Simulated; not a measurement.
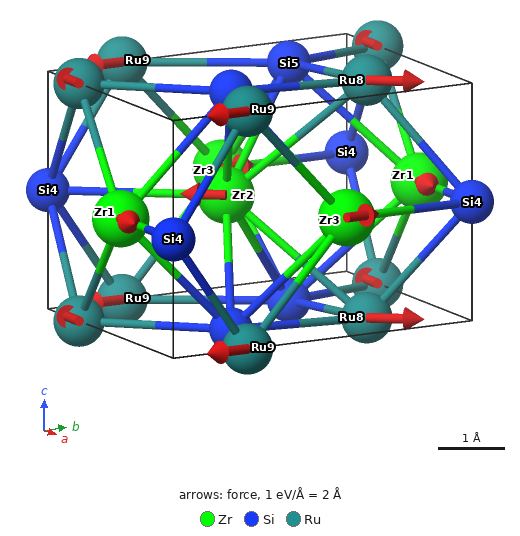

Starting geometry of crystalline ZrSiRu (set up in P-62m) with the computed forces as red arrows. A ball-and-stick model of the cell of the calculation, seen slightly off an axis.

Computed with an electronic-structure code, DFT PBE, scalar-relativistic, plane waves, PAW. (plane-wave cutoff 420 eV; k-point mesh 6 × 6 × 10; occupations gaussian; smearing width 0.1 eV; no spin polarisation; cell and atoms relaxed; force threshold 0.01 eV/Å; at most 80 steps)

### Is this structure relaxed? If not, where do the atoms go?

It isn't relaxed: the largest force vector, on Ru atoms, is 0.46 eV/Å. The atoms end up moving mostly along the starting forces (cosine between the two patterns 0.95). The largest moves relative to the cell, 0.036 Å, are those of Zr atoms. Largest moves by element: Zr 0.036 Å, Ru 0.024 Å. Si stays in place. Cell: a = b 6.684 → 6.698 Å (+0.2 %), c 3.672 → 3.715 Å (+1.2 %). Volume +1.6 %. Among the contacts that change: Ru–Zr 2.880 → 2.944 Å, Ru–Ru 2.871 → 2.836 Å, Si–Zr 2.807 → 2.777 Å, Si–Zr 2.716 → 2.742 Å. The space group stays P-62m (No. 189). Over 3 accepted moves (5 points after the start) the energy falls by 7.1 meV per atom. The largest force component goes from 0.46 to 0.00022 eV/Å. The pressure goes from 3.05 to 0.00 GPa. The line search rejected the trial step at point 1 of the run, counted from 0. At 1 point the geometry stayed and the basis and grid were re-selected for the new cell (energy shift of 0.1 meV per atom at most each time). The run took 65 s on 2 threads of Intel(R) Xeon(R) 6975P-C (Granite Rapids), with other jobs on the host, peak memory 0.68 GiB.
